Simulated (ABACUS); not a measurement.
**KTaO3: band-structure run (part 2 of 2)**

Continued. System: KTaO3 (Pm-3m, 5 atoms in the cell). Method: Kohn-Sham DFT of a periodic cell, LDA, PseudoDojo NC SR 0.4.1 LDA stringent, no spin polarisation (ABACUS 3.10.1); cutoff 1795.95 eV, 6×6×6 k-mesh, fermi-dirac of 0.05 eV. The structure derives from an entry of the Crystallography Open Database.

Geometry of the input (Å; fractional positions):
```
3.9883  0.0000  0.0000
0.0000  3.9883  0.0000
0.0000  0.0000  3.9883
Ta 0.0000  0.0000  0.0000
K  0.5000  0.5000  0.5000
O  0.0000  0.0000  0.5000
O  0.0000  0.5000  0.0000
O  0.5000  0.0000  0.0000
```

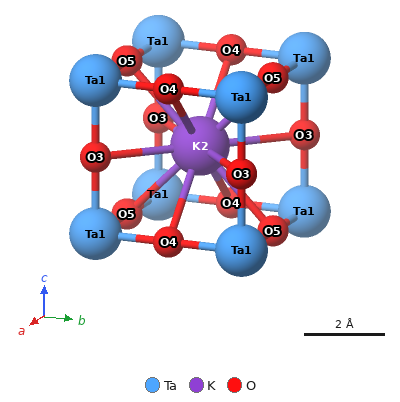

Fig. 1: The structure (ball-and-stick view of the cell of the calculation, seen slightly off an axis; atoms are numbered from 1 in the order of the input). An atom can appear more than once, as a periodic image.

### The program's output, continued
```
 PW ALGORITHM --------------- ION=   1  ELEC=   5--------------------------------

 Density error is 0.000520385725467
                          Error Threshold = 1.73709276572e-05
----------------------------------------------------------
     Energy           Rydberg                 eV
----------------------------------------------------------
 E_KohnSham     -808.0727196352      -10994.3933853957
 E_Harris       -807.6340560688      -10988.4250613878
 E_Fermi        0.7971172800         10.8453369818
----------------------------------------------------------

 PW ALGORITHM --------------- ION=   1  ELEC=   6--------------------------------

 Density error is 1.93254664854e-05
                          Error Threshold = 9.63677269383e-07
----------------------------------------------------------
     Energy           Rydberg                 eV
----------------------------------------------------------
 E_KohnSham     -808.0728618281      -10994.3953200292
 E_Harris       -808.1736984415      -10995.7672725387
 E_Fermi        0.8009506201         10.8974922497
----------------------------------------------------------

 PW ALGORITHM --------------- ION=   1  ELEC=   7--------------------------------

 Density error is 8.52417435925e-06
                          Error Threshold = 3.57879008989e-08
----------------------------------------------------------
     Energy           Rydberg                 eV
----------------------------------------------------------
 E_KohnSham     -808.0728591908      -10994.3952841464
 E_Harris       -808.1352641511      -10995.2443471899
 E_Fermi        0.8008301500         10.8958531697
----------------------------------------------------------

 PW ALGORITHM --------------- ION=   1  ELEC=   8--------------------------------

 Density error is 1.4730630431e-06
                          Error Threshold = 1.57855080727e-08
----------------------------------------------------------
     Energy           Rydberg                 eV
----------------------------------------------------------
 E_KohnSham     -808.0728606465      -10994.3953039528
 E_Harris       -808.0755264906      -10994.4315746223
 E_Fermi        0.8006787149         10.8937927896
----------------------------------------------------------

 PW ALGORITHM --------------- ION=   1  ELEC=   9--------------------------------

 Density error is 3.52337344727e-08
                          Error Threshold = 2.72789452425e-09
----------------------------------------------------------
     Energy           Rydberg                 eV
----------------------------------------------------------
 E_KohnSham     -808.0728608320      -10994.3953064762
 E_Harris       -808.0721748725      -10994.3859735191
 E_Fermi        0.8006940527         10.8940014717
----------------------------------------------------------

 PW ALGORITHM --------------- ION=   1  ELEC=  10--------------------------------

 Density error is 3.13131635875e-09
                          Error Threshold = 6.52476564308e-11
----------------------------------------------------------
     Energy           Rydberg                 eV
----------------------------------------------------------
 E_KohnSham     -808.0728608386      -10994.3953065660
 E_KS(sigma->0) -808.0728608386      -10994.3953065659
 E_Harris       -808.0716787535      -10994.3792234736
 E_band         -24.7879169219       -337.2569116881
 E_one_elec     -517.9336703035      -7046.8491021806
 E_Hartree      302.5932952948       4116.9929926064
 E_xc           -141.3220482079      -1922.7851086583
 E_Ewald        -451.4104376220      -6141.7540883333
 E_entropy(-TS) -0.0000000000        -0.0000000002
 E_descf        0.0000000000         0.0000000000
 E_exx          0.0000000000         0.0000000000
 E_Fermi        0.8006976536         10.8940504646
----------------------------------------------------------

 charge density convergence is achieved
 final etot is -10994.395307 eV
 EFERMI = 10.894050465 eV
The vacuum level is 11.878248672 eV

 STATE ENERGY(eV) AND OCCUPATIONS    NSPIN == 1
 1/20 kpoint (Cartesian) = 0.0000 0.0000 0.0000 (2753 pws)
       1       -57.5927     0.00925926
       2       -24.1353     0.00925926
       3       -24.1353     0.00925926
       4       -24.1353     0.00925926
       5       -17.0811     0.00925926
       6       -9.36493     0.00925926
       7       -9.32182     0.00925926
       8       -9.32182     0.00925926
       9       -9.32182     0.00925926
      10       -9.30640     0.00925926
      11       -9.30640     0.00925926
      12       -9.30640     0.00925926
      13       -7.39971     0.00925926
      14       -6.65899     0.00925926
      15       -6.65899     0.00925926
      16      -0.841949     0.00925926
      17      -0.841949     0.00925926
      18      -0.841949     0.00925926
      19        7.38531     0.00925926
      20        7.38531     0.00925926
      21        7.38531     0.00925926
      22        8.74489     0.00925926
      23        8.74489     0.00925926
      24        8.74489     0.00925926
      25        9.19385     0.00925926
      26        9.19385     0.00925926
      27        9.19385     0.00925926
      28        11.8905    2.04705e-11
      29        11.8905    2.04705e-11
      30        11.8905    2.04705e-11
      31        16.2007    7.46769e-49
      32        16.6446    1.04299e-52
      33        16.6446    1.04299e-52
      34        17.6117    4.15168e-61
      35        17.6117    4.15168e-61
      36        20.9041        0.00000
      37        20.9041        0.00000
      38        20.9041        0.00000
      39        23.5777        0.00000

 2/20 kpoint (Cartesian) = 0.041789 0.0000 0.0000 (2739 pws)
       1       -57.5925      0.0555556
       2       -24.1577      0.0555556
       3       -24.1344      0.0555556
       4       -24.1344      0.0555556
       5       -17.0734      0.0555556
       6       -9.36498      0.0555556
       7       -9.32405      0.0555556
       8       -9.32190      0.0555556
       9       -9.32127      0.0555556
      10       -9.32127      0.0555556
      11       -9.30602      0.0555556
      12       -9.30602      0.0555556
      13       -7.32636      0.0555556
      14       -6.65260      0.0555556
      15       -6.48668      0.0555556
      16      -0.831675      0.0555556
      17      -0.831675      0.0555556
      18      -0.801454      0.0555556
      19        6.71192      0.0555556
      20        7.35053      0.0555556
      21        7.35053      0.0555556
      22        8.33493      0.0555556
      23        8.33493      0.0555556
      24        8.51604      0.0555556
      25        8.61568      0.0555556
      26        9.07884      0.0555556
      27        9.07884      0.0555556
      28        11.9304    5.53373e-11
      29        12.7030    1.07637e-17
      30        12.7030    1.07637e-17
      31        16.6556    5.02249e-52
      32        16.6597    4.62178e-52
      33        17.6145    2.35098e-60
      34        17.9585    2.41686e-63
      35        18.0849    1.93123e-64
      36        20.6917    4.40222e-87
      37        20.9690        0.00000
      38        20.9690        0.00000
      39        23.5569        0.00000

 3/20 kpoint (Cartesian) = 0.083578 0.0000 0.0000 (2738 pws)
       1       -57.5923      0.0555556
       2       -24.2020      0.0555556
       3       -24.1325      0.0555556
       4       -24.1325      0.0555556
       5       -17.0580      0.0555556
       6       -9.36510      0.0555556
       7       -9.35160      0.0555556
       8       -9.32207      0.0555556
       9       -9.32023      0.0555556
      10       -9.32023      0.0555556
      11       -9.30520      0.0555556
      12       -9.30520      0.0555556
      13       -7.29114      0.0555556
      14       -6.63977      0.0555556
      15       -5.97470      0.0555556
      16      -0.811038      0.0555556
      17      -0.811038      0.0555556
      18      -0.719417      0.0555556
      19        5.14435      0.0555556
      20        7.27533      0.0555556
      21        7.27533      0.0555556
      22        7.71223      0.0555556
      23        7.71223      0.0555556
      24        7.85881      0.0555556
      25        8.37472      0.0555556
      26        8.99440      0.0555556
      27        8.99440      0.0555556
      28        12.0129    1.06268e-11
      29        14.0925    9.19255e-30
      30        14.0925    9.19255e-30
      31        16.6792    3.13092e-52
      32        17.5920    3.68995e-60
      33        18.5062    4.22750e-68
      34        18.6970    9.30802e-70
      35        19.6886    2.26945e-78
      36        20.2921    1.30028e-83
      37        20.9793        0.00000
      38        20.9793        0.00000
      39        23.3472        0.00000

 4/20 kpoint (Cartesian) = 0.12537 0.0000 0.0000 (2712 pws)
       1       -57.5921      0.0277778
       2       -24.2239      0.0277778
       3       -24.1316      0.0277778
       4       -24.1316      0.0277778
       5       -17.0504      0.0277778
       6       -9.36515      0.0277778
       7       -9.36258      0.0277778
       8       -9.32216      0.0277778
       9       -9.31975      0.0277778
      10       -9.31975      0.0277778
      11       -9.30474      0.0277778
      12       -9.30474      0.0277778
      13       -7.29998      0.0277778
      14       -6.63332      0.0277778
      15       -5.65224      0.0277778
      16      -0.800676      0.0277778
      17      -0.800676      0.0277778
      18      -0.677813      0.0277778
      19        4.35311      0.0277778
      20        7.23134      0.0277778
      21        7.23134      0.0277778
      22        7.47334      0.0277778
      23        7.47334      0.0277778
      24        7.64190      0.0277778
      25        8.26170      0.0277778
      26        8.96391      0.0277778
      27        8.96391      0.0277778
      28        12.0557    2.25975e-12
      29        14.7833    4.59175e-36
      30        14.7833    4.59175e-36
      31        16.6867    1.34820e-52
      32        18.2434    4.05783e-66
      33        18.6686    8.22665e-70
      34        19.0940    1.66030e-73
      35        20.1027    2.87550e-82
      36        20.8915    4.04368e-89
      37        20.8915    4.04368e-89
      38        20.9623        0.00000
      39        22.5268        0.00000

 5/20 kpoint (Cartesian) = 0.041789 0.041789 0.0000 (2731 pws)
       1       -57.5924       0.111111
       2       -24.1570       0.111111
       3       -24.1564       0.111111
       4       -24.1335       0.111111
       5       -17.0667       0.111111
       6       -9.36505       0.111111
       7       -9.32502       0.111111
       8       -9.32260       0.111111
       9       -9.32131       0.111111
      10       -9.32120       0.111111
      11       -9.32068       0.111111
      12       -9.30568       0.111111
      13       -7.22168       0.111111
      14       -6.54067       0.111111
      15       -6.44417       0.111111
      16      -0.845430       0.111111
      17      -0.819450       0.111111
      18      -0.762446       0.111111
      19        6.60549       0.111111
      20        6.76681       0.111111
      21        7.30864       0.111111
      22        7.56718       0.111111
      23        8.09314       0.111111
      24        8.46680       0.111111
      25        8.64652       0.111111
      26        8.81488       0.111111
      27        8.92564       0.111111
      28        12.6615    4.94644e-17
      29        12.8028    2.92985e-18
      30        13.2163    7.49899e-22
      31        16.8859    1.00359e-53
      32        17.4321    1.80734e-58
      33        18.0783    4.40266e-64
      34        18.2908    6.28014e-66
      35        18.4795    1.44386e-67
      36        20.6020    5.29185e-86
      37        20.9826        0.00000
      38        21.0588        0.00000
      39        23.6741        0.00000

 6/20 kpoint (Cartesian) = 0.083578 0.041789 0.0000 (2742 pws)
       1       -57.5921       0.222222
       2       -24.2009       0.222222
       3       -24.1547       0.222222
       4       -24.1317       0.222222
       5       -17.0532       0.222222
       6       -9.36518       0.222222
       7       -9.35140       0.222222
       8       -9.32349       0.222222
       9       -9.32150       0.222222
      10       -9.31977       0.222222
      11       -9.31960       0.222222
      12       -9.30492       0.222222
      13       -7.14691       0.222222
      14       -6.49898       0.222222
      15       -5.98741       0.222222
      16      -0.829325       0.222222
      17      -0.794816       0.222222
      18      -0.726639       0.222222
      19        5.13998       0.222222
      20        6.50299       0.222222
      21        6.90281       0.222222
      22        7.21484       0.222222
      23        7.58184       0.222222
      24        8.15151       0.222222
      25        8.56619       0.222222
      26        8.64543       0.222222
      27        8.91971       0.222222
      28        12.7923    7.22392e-18
      29        14.1132    2.42835e-29
      30        14.3588    1.78724e-31
      31        17.1525    9.69955e-56
      32        18.2177    5.42879e-65
      33        18.9106    5.19390e-71
      34        18.9901    1.06055e-71
      35        19.9608    3.92838e-80
      36        20.4314    3.21203e-84
      37        20.9057        0.00000
      38        21.1032        0.00000
      39        23.4442        0.00000

[... levels at 14 further k points ...]

------------------------------------------------------------------------------------------
 TOTAL-FORCE (eV/Angstrom)
------------------------------------------------------------------------------------------
                       Ta1         0.0000000000         0.0000000000         0.0000000000
                        K1         0.0000000000         0.0000000000         0.0000000000
                        O1         0.0000000000         0.0000000000         0.0000000000
                        O2         0.0000000000         0.0000000000         0.0000000000
                        O3         0.0000000000         0.0000000000         0.0000000000
------------------------------------------------------------------------------------------

----------------------------------------------------------------
 TOTAL-STRESS (KBAR)
----------------------------------------------------------------
       -59.9458133127         0.0000000000         0.0000000000
        -0.0000000000       -59.9458133127         0.0000000000
        -0.0000000000        -0.0000000000       -59.9458133127
----------------------------------------------------------------
 TOTAL-PRESSURE: -59.945813 KBAR

 --------------------------------------------
 !FINAL_ETOT_IS -10994.3953065660425636 eV
 --------------------------------------------
```

### Standard output
```
ABACUS v3.10.1

               Atomic-orbital Based Ab-initio Computation at UStc

 dft_functional readin is: pz
 dft_functional in pseudopot file is: SLAPWNOGXNOGC
 Please make sure this is what you need
 dft_functional readin is: pz
 dft_functional in pseudopot file is: SLAPWNOGXNOGC
 Please make sure this is what you need
 dft_functional readin is: pz
 dft_functional in pseudopot file is: SLA PW NOGXNOGC
 Please make sure this is what you need

%%%%%%%%%%%%%%%%%%%%%%%%%%%%%%%%%%%%%%%%%%%%%%%%%%%%%%%%%%%%%%%%%%%%%%%%%%%%%%%%%%%%%%%%%%%%%%%%%%%%%%%%%
 Warning: the number of valence electrons in pseudopotential > 5 for Ta: [Xe] 4f14 5d3 6s2
 Warning: the number of valence electrons in pseudopotential > 1 for K: [Ar] 4s1
 Pseudopotentials with additional electrons can yield (more) accurate outcomes, but may be less efficient.
 If you're confident that your chosen pseudopotential is appropriate, you can safely ignore this warning.
%%%%%%%%%%%%%%%%%%%%%%%%%%%%%%%%%%%%%%%%%%%%%%%%%%%%%%%%%%%%%%%%%%%%%%%%%%%%%%%%%%%%%%%%%%%%%%%%%%%%%%%%%

 UNIFORM GRID DIM        : 60 * 60 * 60
 UNIFORM GRID DIM(BIG)   : 60 * 60 * 60
 ---------------------------------------------------------
 Self-consistent calculations for electrons
 ---------------------------------------------------------
 SPIN    KPOINTS         PROCESSORS  THREADS
 1       20              4           4
 ---------------------------------------------------------
 Use plane wave basis
 ---------------------------------------------------------
 ELEMENT NATOM       XC
 Ta      1
 K       1
 O       3
 ---------------------------------------------------------
 Initial plane wave basis and FFT box
 ---------------------------------------------------------
 -------------------------------------------
 SELF-CONSISTENT :
 -------------------------------------------
 START CHARGE      : atomic
 ITER       ETOT/eV          EDIFF/eV         DRHO
 DA1     -1.09837134e+04   0.00000000e+00   1.7033e+00
 DA2     -1.09852786e+04  -1.56514384e+00   3.1970e+00
 DA3     -1.09943487e+04  -9.07018332e+00   7.0149e-02
 DA4     -1.09943654e+04  -1.66695158e-02   9.3803e-03
 DA5     -1.09943934e+04  -2.79810578e-02   5.2039e-04
 DA6     -1.09943953e+04  -1.93463347e-03   1.9325e-05
 DA7     -1.09943953e+04   3.58828037e-05   8.5242e-06
 DA8     -1.09943953e+04  -1.98063720e-05   1.4731e-06
 DA9     -1.09943953e+04  -2.52343895e-06   3.5234e-08
 DA10    -1.09943953e+04  -8.98173841e-08   3.1313e-09
----------------------------------------------------------------
 TOTAL-STRESS (KBAR)
----------------------------------------------------------------
       -59.9458133127         0.0000000000         0.0000000000
        -0.0000000000       -59.9458133127         0.0000000000
        -0.0000000000        -0.0000000000       -59.9458133127
----------------------------------------------------------------
 TOTAL-PRESSURE: -59.945813 KBAR
```

### Summary

| quantity | value |
| --- | --- |
| outcome | converged |
| space group (tolerance 0.01 Å) | Pm-3m (221) |
| electrons treated | 54 |
| free energy | −10994.3953 eV |
| Fermi energy | 10.894 eV |
| gap on the k-point mesh | 2.08 eV |
| pressure | −5.99 GPa |
| largest force (length of the vector) | under 0.001 eV/Å |
| hardware | 4 threads of Intel Xeon (Granite Rapids), 128 GiB of memory available, shared host |

### Remarks

Spin–orbit coupling is left out, which matters for Ta. The cell is under a tension of 6.0 GPa at this level, so it is not at its volume of zero pressure.
